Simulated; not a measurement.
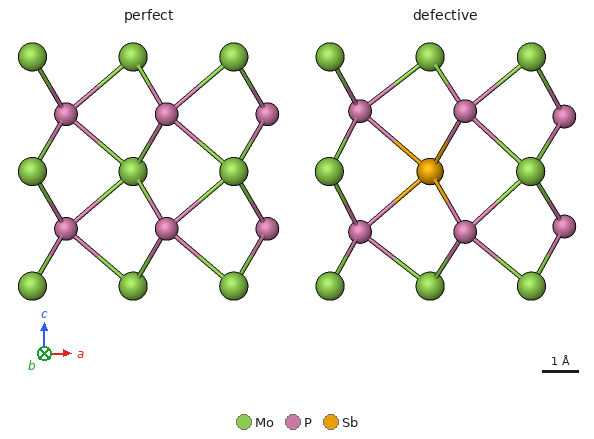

Left: perfect MoP. Right: the same region with one point defect, after relaxing the atoms in a supercell of 16 sites. The picture is a ball-and-stick view of the atoms within 4.6 Å of one point, in a slice 5.0 Å thick across the line of sight, seen along the b axis.

Level of theory: DFT PBE, scalar-relativistic, plane waves, PAW. (plane-wave cutoff 420 eV; k-point mesh 4 × 5 × 5; occupations gaussian; smearing width 0.1 eV; mesh shifted by (0.5, 0, 0); no spin polarisation) The cell is small and the k-mesh coarse, so the numbers are rough. The axes drawn are those of the host's conventional cell.

Which defect is it?

A molybdenum atom is replaced by antimony.

The charge state of the cell is 0.

How does the lattice respond?

In the host the Mo atom has 6 P at 2.46 Å; the Sb atom ends with 6 P at 2.58 Å. Of the host's atoms, a phosphorus atom moves furthest from its site, by 0.12 Å. Relaxing the atoms from the host's sites lowers the energy by 0.75 eV. At a tolerance of 0.02 Å the relaxed supercell has space group P-6m2.

Wall-clock times with 16 atoms in the input, where recorded: PBE single point, 3.5 s on 4 threads of AMD EPYC 7B13 (Zen 3); PBE relaxation, 40 s on 4 threads of AMD EPYC 7R43 (Zen 3). This isn't a like-for-like benchmark. The machines were shared, so the times are rough. The program was a development build.
